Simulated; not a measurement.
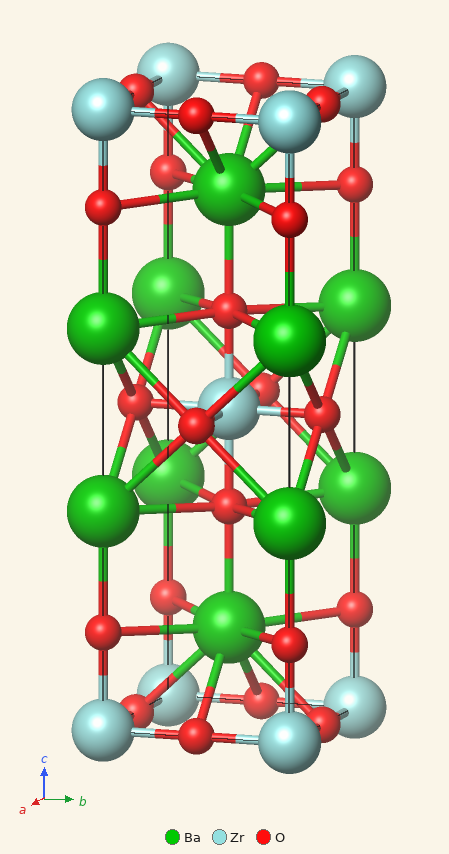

Structure drawing (ball-and-stick), viewed slightly off an axis. Lines trace the edges of the conventional unit cell.

Ba$_{2}$ZrO$_{4}$, space group I4/mmm (No. 139), a = 4.22 Å, b = 4.22 Å, c = 13.51 Å, α = 90.00°, β = 90.00°, γ = 90.00°.

Level of theory and settings: DFT PBEsol, scalar-relativistic, plane waves, PAW, plane-wave cutoff 420 eV, k-points about 0.26 Å⁻¹ apart, Gaussian smearing of 0.02 eV, no spin polarisation.

> How large a gap does the method give, if there is one?

A semiconductor at this level, with a gap of 3.00 eV, indirect; the smallest direct gap is 3.14 eV.

> Which way would the volume go on relaxing?

The computed pressure is -4.3 GPa (stretched: it would shrink).

It goes back to a structure as deposited in the Crystallography Open Database. Earlier steps of the study, as a rule a relaxation of our own, may have changed the cell and positions, so they can lie some per cent off the listed ones. It was run through an electronic-structure code as a DFT input.

At this level of theory the run's own cell isn't at rest (stretched, at -4 GPa), so its distances can differ from those at equilibrium, the more so the softer the solid.

A run of the PBEsol single point behind this (7 atoms in its input) took 2.5 min (wall time) on one thread of Intel Xeon Platinum 8259CL (Skylake/Cascade Lake), with a peak memory of 0.79 GiB. Launch command: `dft run input.yaml --threads 1 --pin off --max-ram 2560MiB --backend cpu --events-out ev --progress --plain --runs-dir out`. The host was shared, and the program was a development build.
